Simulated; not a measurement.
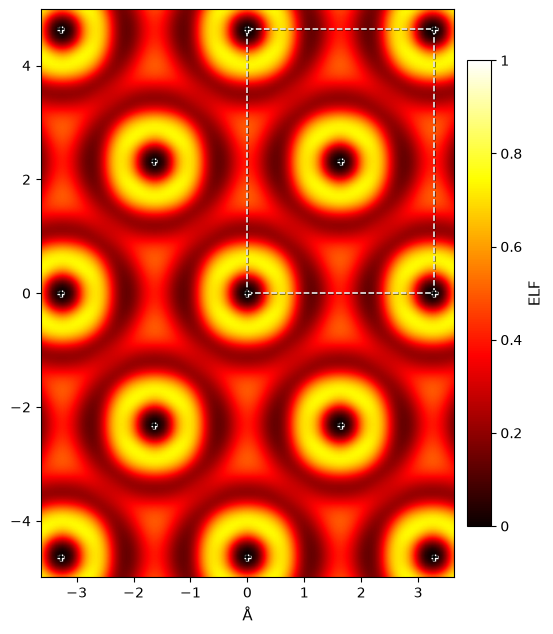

The ELF on a plane through atoms (crosses mark nuclei in the plane).

The calculation used DFT PBEsol, scalar-relativistic, plane waves, PAW.

Candidates:
A. Bi₂Te₃, a = 4.38 Å, b = 4.38 Å, c = 30.32 Å, α = 90.00°, β = 90.00°, γ = 120.00°. Space group R-3m.
B. Ta, a = 3.28 Å, b = 3.28 Å, c = 3.28 Å, α = 90.00°, β = 90.00°, γ = 90.00°. Space group Im-3m; computed without spin polarisation.
C. BaSi₂ (slab), a = 4.03 Å, b = 6.58 Å, c = 23.42 Å, α = 90.00°, β = 90.00°, γ = 107.84°. Relaxed with some atoms held in place (force components of up to 0.4 eV/Å remain on those).

> Which system is this?

Candidate B: Ta on the (011) plane of the conventional cell, which holds Ta. Ta–Ta (2.84 Å): the ELF is about 0.30 at the midpoint; no localised pair shows between them.

Timing: 3 timed runs behind this needed 3.3 s to 6.1 min of wall time each, on 1 to 2 threads of various AMD EPYC and Intel Xeon processors. The hosts were shared, and the program was a development build.
